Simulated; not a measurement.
System: zincblende BeS, space group F-43m (No. 216), 2 atoms in the primitive cell, in a cell relaxed beforehand; cubic a = 4.838 Å. Here the cell is stretched along z by ±0.5 %, with x and y held, and the atoms are carried along without relaxing. Method: PBEsol, built-in PAW set, no spin polarisation, no spin-orbit coupling, 8×8×8 k mesh, 420 eV cutoff.

Unstrained, the conduction levels that are followed lie 2.91 eV (X) and 5.38 eV (L) above the valence top at Γ.

### How will the band edges respond?

For each 1 % of strain: +75 meV at X [001], −3 meV at X [100]/[010] and −35 meV at L. For the X valleys E[001] − E[100] = Ξu (εzz − εxx), and the splitting is +78 meV for 1 %, so Ξu = 7.8 eV. The threefold valence top splits at 54 meV for each 1 % of strain; under tension the single level lies below the pair. With E(single) − E(pair) = 3b (εzz − εxx), b = −1.79 eV.

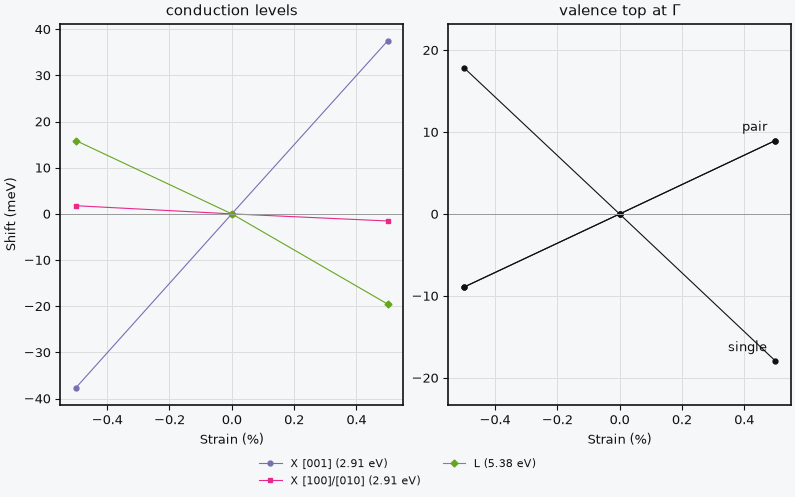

Shifts of the lowest conduction level at the points named, against the centre of the valence top at Γ (unstrained energies in the legend), and the splitting of that top about its centre. Directions are on the cubic axes. The lowest empty level at Γ is degenerate or close to the next one, and isn't followed.

The PAW data sets were made with another functional. LDA, GGA and most meta-GGA functionals understate gaps. Spin-orbit coupling, left out here, splits this threefold top even without strain.

Timing: 3 timed runs behind this (inputs of 2 atoms) needed 1.4 to 2.4 s of wall time each, on one thread of Arm Neoverse V1. Launch command: `dft run input.yaml --threads 1 --pin off --max-ram 3072MiB --backend cpu --events-out ev --progress --plain --runs-dir out`. The hosts were shared, so the times are rough. The program was a development build.
